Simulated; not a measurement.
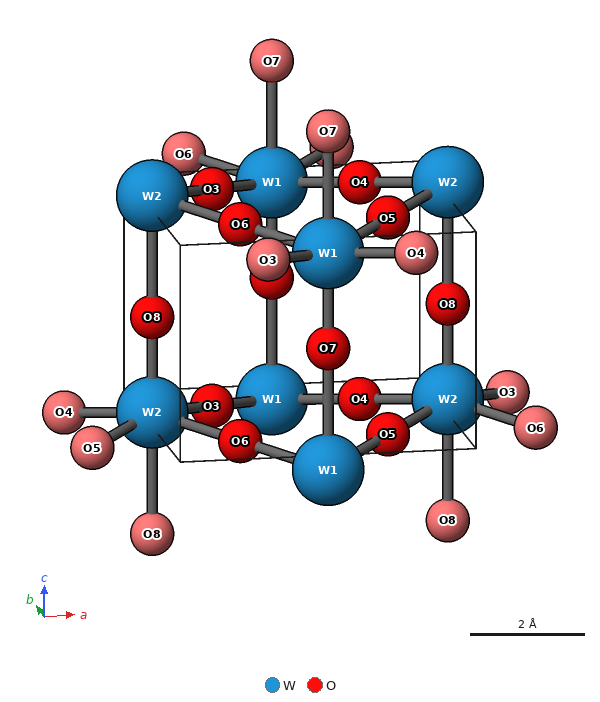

The structure as given in the input (ball-and-stick view of the cell of the calculation, seen slightly off an axis; neighbours outside the cell are drawn fainter; atoms are numbered from 1 in the order of the input). An atom can appear more than once, as a periodic image. Near neighbours in the periodic cell (some may lie outside the picture): W has 6 O at 1.73 to 2.21 Å; O has 2 W at 1.73 to 2.21 Å.

**Geometry relaxation of WO3 (part 1 of 2)**

- system: WO3 (P4/nmm, 8 atoms in the cell)
- method: DFT PBE, scalar-relativistic, plane waves, PAW, no spin polarisation

The structure derives from an entry of the Crystallography Open Database. Figures and captions count atoms from 1; the log counts them from 0 in places.

What the program printed
```
Engine: dft, aarch64-unknown-linux-gnu
Pseudopotentials: kind: paw
Pseudopotential: W, paw, valence charge 14, recommended cutoff 420 eV (normal), W.paw
Pseudopotential: O, paw, valence charge 6, recommended cutoff 420 eV (normal), O.paw
Functional definition: PBE
  parameter kappa = 0.804
  parameter beta = 0.06672455060314922
  exchange = pbe_x(kappa = kappa, mu = beta*pi^2/3)
  correlation = pbe_c(beta = beta)
Crystal: 8 atoms, lattice volume = 110.658 Å³
Basis set: ecut = 420 eV, 2141 PW (Γ), exchange–correlation on 72×72×54 points (8 copies of the dense FFT grid, shifted against one another)
Bands: 40, of which v1, the nominal top of the filled ones, is band 32 counted from 1 (31 counted from 0)
Symmetry: 16 space group operations
Space group: P4/nmm (ITA 129), of the structure as read, at distance tolerance 4.8e-5 Å
k-points: 24 of 96
Non-local potential: W, projectors of the file, l = 0: 3, l = 1: 2, l = 2: 2, l = 3: 1
Non-local potential: O, projectors of the file, l = 0: 2, l = 1: 2, l = 2: 1
PAW form: soft (Blöchl's): semilocal exchange-correlation on the pseudo side does not see the compensation charge
PAW one-centre angular grid: W, 590 points (default); XC on 64 Gauss nodes
PAW one-centre angular grid: O, 110 points (default); XC on 64 Gauss nodes
Initial density: superposition of atomic densities (neutral atoms: chi_scale 0, normalization atom), corrected by the library's trained network
Initial wavefunctions: pseudopotential atomic-orbital guess
Functional: x = pbe(κ = 0.804, μ = 0.2195149727645171), c = pbe(β = 0.06672455060314922)
SCF iter   1: F=—  HF=-24176.680685 eV  |F-HF|=—  |Δ(HF+E_count)|=         —  Δρ=2.88e-3  dr2=5.04e-3  ethr=1.77e-3  ⟨swp⟩=5.7  Hψ=3835  notcnv=0  defer=2
preconditioner: auto → Resta (q_TF=auto, 2.490 Å⁻¹)  ε∞=5.5  [insulator: Δε(μ)=0.654 eV  Ē_g=11.572 eV  σ=0.100 eV  W_gap=1.00  n_scr=30 (ndim 8)  ℏωp=24.5 eV  f_vac=0.199  D(μ)=0.00/eV (n_scr^D=0)  ε∞_Penn≈5.5]
SCF iter   2: F=—  HF=-24176.681017 eV  |F-HF|=—  |Δ(HF+E_count)|=   3.32e-4  Δρ=1.62e-3  dr2=1.39e-3  ethr=7.87e-6  ⟨swp⟩=2.0  Hψ=1826  notcnv=0  defer=3
SCF iter   3: F=—  HF=-24176.681308 eV  |F-HF|=—  |Δ(HF+E_count)|=   2.90e-4  Δρ=7.20e-4  dr2=4.99e-4  ethr=2.16e-6  ⟨swp⟩=2.3  Hψ=1527  notcnv=0  defer=3
SCF iter   4: F=—  HF=-24176.681337 eV  |F-HF|=—  |Δ(HF+E_count)|=   2.95e-5  Δρ=1.29e-4  dr2=1.76e-5  ethr=7.79e-7  ⟨swp⟩=2.2  Hψ=1413  notcnv=0  defer=3
SCF iter   5: F=—  HF=-24176.680516 eV  |F-HF|=—  |Δ(HF+E_count)|=   8.21e-4  Δρ=5.70e-5  dr2=4.17e-6  ethr=2.74e-8  ⟨swp⟩=2.0  Hψ=1552  notcnv=0  defer=3
SCF iter   6: F=—  HF=-24176.680517 eV  |F-HF|=—  |Δ(HF+E_count)|=   1.17e-6  Δρ=4.74e-5  dr2=1.85e-6  ethr=6.52e-9  ⟨swp⟩=2.0  Hψ=1484  notcnv=0  defer=3
SCF iter   7: F=—  HF=-24176.680517 eV  |F-HF|=—  |Δ(HF+E_count)|=   2.01e-7  Δρ=1.06e-5  dr2=1.81e-7  ethr=2.89e-9  ⟨swp⟩=2.0  Hψ=1459  notcnv=0  defer=3
SCF iter   8: F=-24176.680517 eV  HF=-24176.680517 eV  |F-HF|=3.99e-9  |Δ(HF+E_count)|=   8.75e-8  Δρ=2.45e-6  dr2=9.00e-9  ethr=1.56e-10  ⟨swp⟩=8.9  Hψ=3484  notcnv=0
SCF 1 converged in 8 iterations: F = -24176.680517 eV  dr2 = 9.00e-9
  greatest PAW one-centre occupation: 1.000 electrons in one spin orbital (limit 2), on the W atom at site 1 (counted from 0), in its partial waves of l = 0
relax step   1: F+E_penalty+E_count = -24176.68051695 eV  Δ(F+E_penalty+E_count) = +0.000e0 eV  max|allowed force component| = 1.058e0 eV/Å  Δτ_max = 0.0000 Å  P = +7.639 GPa  Ω = 110.658 Å³  (8 SCF iters, dr2 threshold 1.00e-7 eV, accepted)
Crystal: 8 atoms, lattice volume = 114.469 Å³
Basis set: ecut = 420 eV, 2189 PW (Γ), exchange–correlation on 72×72×54 points (8 copies of the dense FFT grid, shifted against one another)
Initial density: handed on by an earlier stage of this run
Initial wavefunctions: those handed on with the density
iter 1 solved again at ethr=8.12e-5 eV; its pass at ethr=3.10e-3 eV (dr2=5.20e-2 eV) is discarded
SCF iter   1: F=—  HF=-24176.768146 eV  |F-HF|=—  |Δ(HF+E_count)|=         —  Δρ=7.70e-3  dr2=5.40e-2  ethr=8.12e-5  ⟨swp⟩=1.2  Hψ=4697  notcnv=0
preconditioner: auto → Resta (q_TF=auto, 2.476 Å⁻¹)  ε∞=5.6  [insulator: Δε(μ)=0.549 eV  Ē_g=11.232 eV  σ=0.100 eV  W_gap=1.00  n_scr=30 (ndim 8)  ℏωp=24.0 eV  f_vac=0.215  D(μ)=0.00/eV (n_scr^D=0)  ε∞_Penn≈5.6]
SCF iter   2: F=—  HF=-24176.755221 eV  |F-HF|=—  |Δ(HF+E_count)|=   1.29e-2  Δρ=2.86e-3  dr2=1.18e-2  ethr=8.12e-5  ⟨swp⟩=2.0  Hψ=1628  notcnv=0
SCF iter   3: F=—  HF=-24176.753009 eV  |F-HF|=—  |Δ(HF+E_count)|=   2.21e-3  Δρ=1.42e-3  dr2=2.93e-3  ethr=1.85e-5  ⟨swp⟩=2.0  Hψ=1033  notcnv=0
SCF iter   4: F=—  HF=-24176.752360 eV  |F-HF|=—  |Δ(HF+E_count)|=   6.50e-4  Δρ=6.90e-4  dr2=8.64e-4  ethr=4.58e-6  ⟨swp⟩=2.5  Hψ=1406  notcnv=0
SCF iter   5: F=—  HF=-24176.752161 eV  |F-HF|=—  |Δ(HF+E_count)|=   1.98e-4  Δρ=4.17e-4  dr2=2.20e-4  ethr=1.35e-6  ⟨swp⟩=2.1  Hψ=1416  notcnv=0
SCF iter   6: F=—  HF=-24176.751408 eV  |F-HF|=—  |Δ(HF+E_count)|=   7.53e-4  Δρ=8.31e-5  dr2=1.11e-5  ethr=3.43e-7  ⟨swp⟩=2.1  Hψ=1450  notcnv=0
SCF iter   7: F=-24176.751408 eV  HF=-24176.751408 eV  |F-HF|=2.44e-7  |Δ(HF+E_count)|=   8.14e-8  Δρ=1.72e-5  dr2=3.46e-7  ethr=1.25e-9  ⟨swp⟩=5.0  Hψ=4370  notcnv=0
SCF 2 converged in 7 iterations: F = -24176.751408 eV  dr2 = 3.46e-7
relax step   2: F+E_penalty+E_count = -24176.75140840 eV  Δ(F+E_penalty+E_count) = -7.089e-2 eV  max|allowed force component| = 2.291e-2 eV/Å  Δτ_max = 0.0020 Å  P = -0.495 GPa  Ω = 114.469 Å³  energy of the carried Pulay correction = -1.522e-2 eV  (7 SCF iters, dr2 threshold 8.00e-7 eV, accepted)
Crystal: 8 atoms, lattice volume = 114.228 Å³
iter 1 solved again at ethr=5.21e-7 eV; its pass at ethr=3.10e-3 eV (dr2=3.34e-4 eV) is discarded
SCF iter   1: F=—  HF=-24176.753792 eV  |F-HF|=—  |Δ(HF+E_count)|=         —  Δρ=5.96e-4  dr2=2.81e-4  ethr=5.21e-7  ⟨swp⟩=2.0  Hψ=4296  notcnv=0
preconditioner: auto → Resta (q_TF=auto, 2.477 Å⁻¹)  ε∞=5.6  [insulator: Δε(μ)=0.616 eV  Ē_g=11.277 eV  σ=0.100 eV  W_gap=1.00  n_scr=30 (ndim 8)  ℏωp=24.1 eV  f_vac=0.206  D(μ)=0.00/eV (n_scr^D=0)  ε∞_Penn≈5.6]
SCF iter   2: F=—  HF=-24176.753024 eV  |F-HF|=—  |Δ(HF+E_count)|=   7.68e-4  Δρ=2.54e-4  dr2=5.81e-5  ethr=4.39e-7  ⟨swp⟩=2.0  Hψ=1518  notcnv=0
SCF iter   3: F=—  HF=-24176.753016 eV  |F-HF|=—  |Δ(HF+E_count)|=   8.11e-6  Δρ=1.34e-4  dr2=1.51e-5  ethr=9.07e-8  ⟨swp⟩=2.1  Hψ=1080  notcnv=0
SCF iter   4: F=—  HF=-24176.753014 eV  |F-HF|=—  |Δ(HF+E_count)|=   1.14e-6  Δρ=6.38e-5  dr2=4.06e-6  ethr=2.36e-8  ⟨swp⟩=2.3  Hψ=1492  notcnv=0
SCF iter   5: F=-24176.753014 eV  HF=-24176.753014 eV  |F-HF|=2.50e-7  |Δ(HF+E_count)|=   4.71e-7  Δρ=2.03e-5  dr2=6.66e-7  ethr=1.25e-9  ⟨swp⟩=3.7  Hψ=3840  notcnv=0
SCF 3 converged in 5 iterations: F = -24176.753014 eV  dr2 = 6.66e-7
relax step   3: F+E_penalty+E_count = -24176.75301368 eV  Δ(F+E_penalty+E_count) = -1.605e-3 eV  max|allowed force component| = 2.576e-2 eV/Å  Δτ_max = 0.0022 Å  P = -0.047 GPa  Ω = 114.228 Å³  energy of the carried Pulay correction = -1.427e-2 eV  (5 SCF iters, dr2 threshold 8.00e-7 eV, accepted)
Initial wavefunctions: pseudopotential atomic-orbital guess (no wavefunctions were taken with the density)
iter 1 solved again at ethr=9.70e-8 eV; its pass at ethr=3.10e-3 eV (dr2=6.21e-5 eV) is discarded
SCF iter   1: F=—  HF=-24176.769987 eV  |F-HF|=—  |Δ(HF+E_count)|=         —  Δρ=3.52e-4  dr2=1.90e-5  ethr=9.70e-8  ⟨swp⟩=3.6  Hψ=6419  notcnv=0
preconditioner: auto → Resta (q_TF=auto, 2.477 Å⁻¹)  ε∞=5.6  [insulator: Δε(μ)=0.612 eV  Ē_g=11.275 eV  σ=0.100 eV  W_gap=1.00  n_scr=30 (ndim 8)  ℏωp=24.1 eV  f_vac=0.207  D(μ)=0.00/eV (n_scr^D=0)  ε∞_Penn≈5.6]
SCF iter   2: F=—  HF=-24176.770075 eV  |F-HF|=—  |Δ(HF+E_count)|=   8.84e-5  Δρ=1.75e-4  dr2=7.64e-6  ethr=2.97e-8  ⟨swp⟩=2.0  Hψ=1680  notcnv=0
SCF iter   3: F=—  HF=-24176.770340 eV  |F-HF|=—  |Δ(HF+E_count)|=   2.64e-4  Δρ=8.30e-5  dr2=1.26e-6  ethr=1.19e-8  ⟨swp⟩=2.0  Hψ=1280  notcnv=0
SCF iter   4: F=—  HF=-24176.770408 eV  |F-HF|=—  |Δ(HF+E_count)|=   6.83e-5  Δρ=1.03e-5  dr2=8.15e-8  ethr=1.97e-9  ⟨swp⟩=2.0  Hψ=1492  notcnv=0
SCF iter   5: F=—  HF=-24176.770408 eV  |F-HF|=—  |Δ(HF+E_count)|=   1.08e-7  Δρ=5.87e-6  dr2=3.46e-8  ethr=1.27e-10  ⟨swp⟩=2.0  Hψ=1484  notcnv=0
SCF iter   6: F=-24176.770408 eV  HF=-24176.770408 eV  |F-HF|=4.51e-10  |Δ(HF+E_count)|=  5.17e-10  Δρ=2.31e-6  dr2=6.59e-9  ethr=1.25e-11  ⟨swp⟩=4.0  Hψ=3451  notcnv=0
SCF 4 converged in 6 iterations: F = -24176.770408 eV  dr2 = 6.59e-9
relax step   4: F+E_penalty+E_count = -24176.77040827 eV  Δ(F+E_penalty+E_count) = -1.739e-2 eV  max|allowed force component| = 2.634e-2 eV/Å  Δτ_max = 0.0000 Å  P = +0.212 GPa  Ω = 114.228 Å³  stress off target by 4.10e-1 GPa  SCF on the basis re-selected at this cell (its energy is not comparable with the rows above)  (6 SCF iters)
```

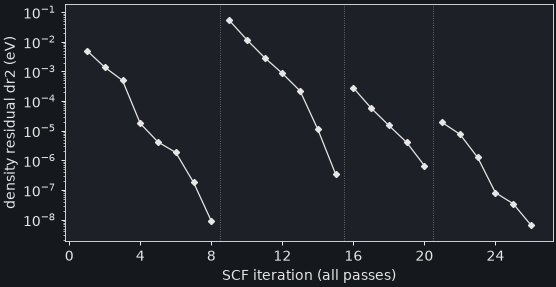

Convergence of the self-consistent field: density residual dr2 against the SCF iteration. The dotted lines part the SCF passes of the relaxation: geometry steps, rejected trials and re-solves on a re-selected basis. The passes take 8, 7, 5 and 6 iterations.

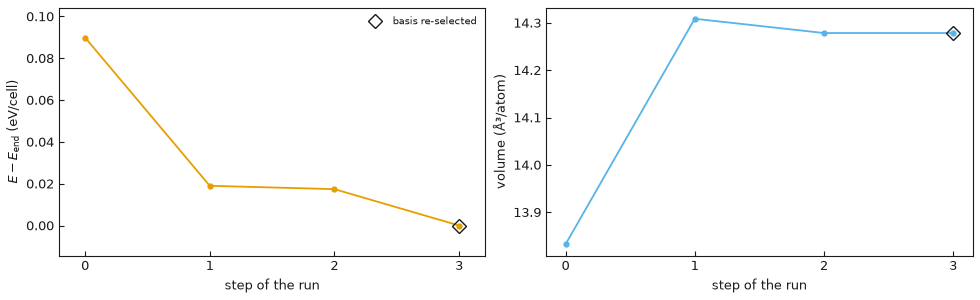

Progress of the relaxation, step by step (the first geometry is step 0 here and step 1 in the log).

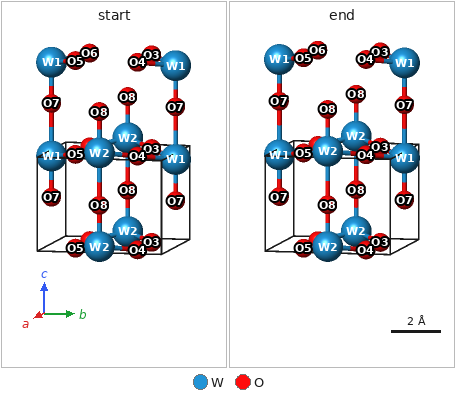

Before (left) and after (right) the relaxation, at one scale (ball-and-stick view of the cell of the calculation, repeated 1 × 1 × 2, seen slightly off an axis). No atom moves by more than 0.005 Å relative to the cell. The drawn cell changes as follows: a = b 5.303 → 5.346 Å (+0.8 %), c 3.935 → 3.997 Å (+1.6 %); the volume changes by +3.2 %. Among the contacts that change: W1–O7 2.205 → 2.243 Å, W1–O3 1.893 → 1.909 Å. The space group stays P4/nmm (No. 129). The energy falls by 72.5 meV per cell of the calculation in 2 geometry steps. The largest force component goes from 1.1 to 0.026 eV/Å. The pressure goes from 7.64 to 0.21 GPa. A last SCF at the same geometry on a re-selected plane-wave basis shifts the energy by −17.4 meV per cell of the calculation. (Atoms are counted from 1 in the order of the input.)

Time and hardware: the PBE cell relaxation behind this (8 atoms in its input) took 7.1 s of wall time on 4 threads of Arm Neoverse V2, with a peak memory of 0.47 GiB. The command was `dft run input.yaml --threads 4 --pin off --max-ram 9216MiB --backend cpu --events-out ev --progress --plain --runs-dir out`. The host was shared, so the time is rough. The program was a development build.
